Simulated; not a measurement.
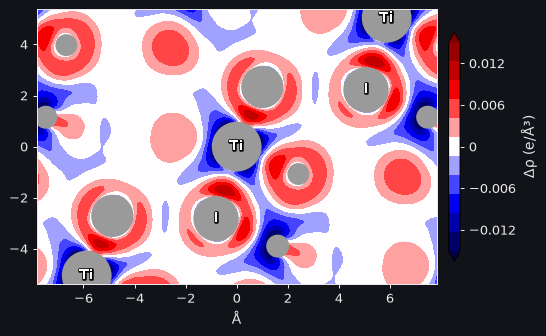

TiI4: difference of two self-consistent densities at the same geometry, ρ(r2SCAN) − ρ(PBEsol), on the (111) plane of the conventional cell. Grey discs cover the cores, where the PAW densities can't be compared. Cores are masked to 1.0 Å (Ti) and 0.9 Å (I).

Space group C2/c. Spin-orbit coupling, left out here, splits and shifts the levels of such heavy elements, by tenths of an eV up to several eV.

Both runs: unnamed code, scalar-relativistic, plane waves and PAW, same cutoff, k-points and PAW files (made with PBE).

```
Ti I
1.0
    13.21800    0.00000    0.00000
     0.00000    8.07500    0.00000
    -0.07781    0.00000    6.85856
Ti I
4 16
Direct
  0.00000 0.33920 0.25000
  0.50000 0.83920 0.25000
  0.00000 0.66080 0.75000
  0.50000 0.16080 0.75000
  0.12599 0.13170 0.39770
  0.62599 0.63170 0.39770
  0.37401 0.63170 0.10230
  0.87401 0.13170 0.10230
  0.37401 0.36830 0.60230
  0.87401 0.86830 0.60230
  0.12599 0.86830 0.89770
  0.62599 0.36830 0.89770
  0.38341 0.11232 0.07558
  0.88341 0.61232 0.07558
  0.11659 0.61232 0.42442
  0.61659 0.11232 0.42442
  0.11659 0.38768 0.92442
  0.61659 0.88768 0.92442
  0.38341 0.88768 0.57558
  0.88341 0.38768 0.57558
```

Q: What differs between the two levels of theory?

A: Against PBEsol, and outside the masked cores, the largest gain, 0.012 e/Å³, lies 1.1 Å from an iodine nucleus and 1.8 Å from a titanium one, and the largest loss lies at the edge of the masked core of Ti.
- Bader charges are Ti +1.55 and I −0.44 to −0.34 e with PBEsol and Ti +1.69 and I −0.47 to −0.37 e with r2SCAN.
- At this volume the pressure is 0 GPa with PBEsol and 1 GPa with r2SCAN.
- The gap on the mesh is 0.88 eV with PBEsol and 1.12 eV with r2SCAN.

Cost: of two timed runs behind this (inputs of 10 atoms), the shorter needed 2.7 min of wall time and the longer 3.5 min, on 2 threads of Arm Neoverse N1. Launch command: `dft run input.yaml --threads 2 --pin off --max-ram 4096MiB --backend cpu --events-out ev --progress --plain --runs-dir out`. The hosts were shared, and the program was a development build.
